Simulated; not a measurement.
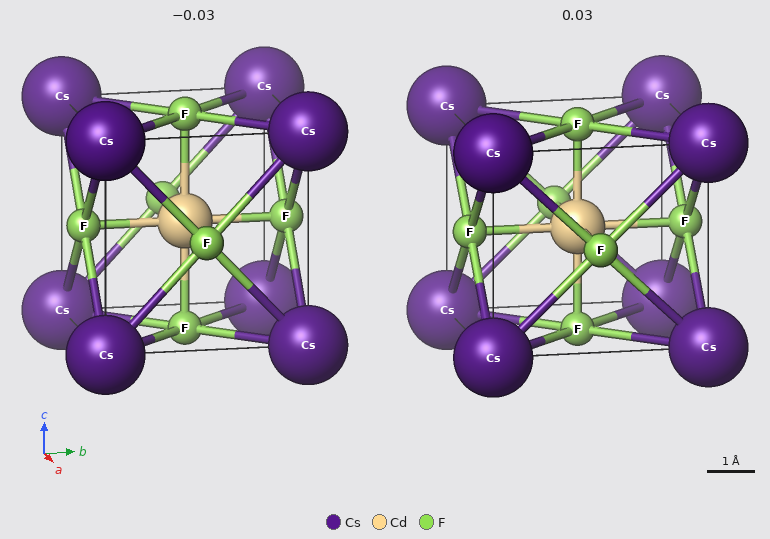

Solid CsCdF3 (set up in Pm-3m), under biaxial strain in the a–b plane (c relaxed, atoms fixed by symmetry), with energies (extrapolated to zero smearing) counted from the relaxed crystal, which is the row at zero. The picture shows the first and the last member. Style: ball-and-stick. Shown: the cell of the calculation, slightly off an axis.

Computed with an electronic-structure code: DFT PBE, scalar-relativistic, plane waves, PAW. Set-up: plane-wave cutoff 420 eV; k-point mesh 6 × 6 × 6; occupations gaussian; smearing width 0.02 eV; no spin polarisation; force threshold 0.008 eV/Å.

```tsv
strain	energy (meV/atom)	a (Å)	c (Å)	band gap (eV)
−0.03	11.96	4.417	4.668	3.24
−0.02	5.13	4.462	4.628	3.26
−0.01	1.27	4.508	4.590	3.27
0.0	0.00	4.553	4.553	3.28
0.01	1.05	4.599	4.522	3.22
0.02	?	?	?	?
0.03	9.40	4.690	4.464	3.12
```

Fill in the missing row.

A parabola through three neighbouring rows (0.0, 0.01, 0.03) gives, with Lagrange weights, (−0.3333)(0.00) + (1.0000)(1.05) + (0.3333)(9.40) = 4.18 meV/atom. The calculation gives 4.28 meV/atom (a = 4.644 Å, c = 4.492 Å). The estimate is 0.10 meV/atom too low. For the gap a parabola through the rows 0.0, 0.01, 0.03 gives 3.17 eV, and the calculation 3.17 eV (semilocal gaps, lower than measured ones as a rule). From the first member to the last: Cs–F 3.123 → 3.316 Å, Cd–F 2.208 → 2.345 Å, Cd–F 2.334 → 2.232 Å.

The whole series:

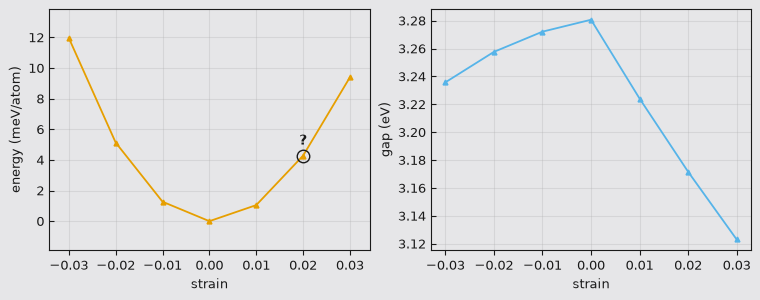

Wall-clock times with 5 atoms in the input, where recorded: PBE single point, 1.5 s on one thread of Intel Xeon 6975P-C (Granite Rapids); PBE cell relaxation (6 runs), 16 to 24 s each on one thread of Intel Xeon Platinum 8488C (Sapphire Rapids). The times give a sense of scale, and aren't a controlled comparison. The hosts were shared, so the times are rough. The program was a development build.
